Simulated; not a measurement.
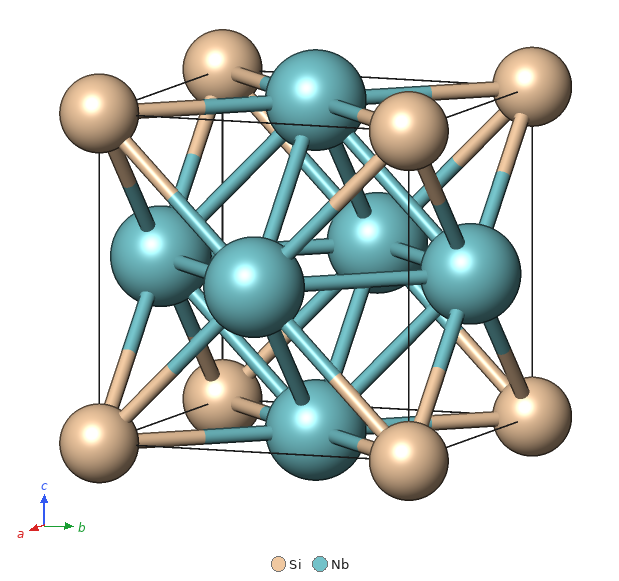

Ball-and-stick representation of a periodic structure, projected slightly off an axis. One conventional unit cell is framed, with atoms on its boundary repeated.

Bond cut-offs: Nb–Nb up to 3.02 Å, Nb–Si up to 3.58 Å (cut-off distances).

Q: Find the formula by counting the atoms in the cell.

A: Nb3Si. The cell holds 3 Nb, 1 Si, counting shared atoms by their share.

Q: Identify the Bravais lattice.

A: Primitive cubic.

Q: Which space group does it belong to?

A: Pm-3m (No. 221), with Si on 1a and Nb on 3c.

Q: Which known structure type is this?

A: Cu₃Au (L1₂) type.

Where the cell comes from: a structure as deposited in the Crystallography Open Database, scaled to 100.9 % of the listed volume. No relaxation was applied. A calculation with the program used it as input.

At this level of theory the cell isn't at rest (stretched, at -16 GPa), so its distances can differ from those at equilibrium, the more so the softer the solid.

A run of the calculation behind this (4 atoms in its input) took 11 s of wall time on one thread of AMD EPYC 9R45 (Zen 5), with a peak memory of 0.48 GiB. The host was shared, and the program was a development build.
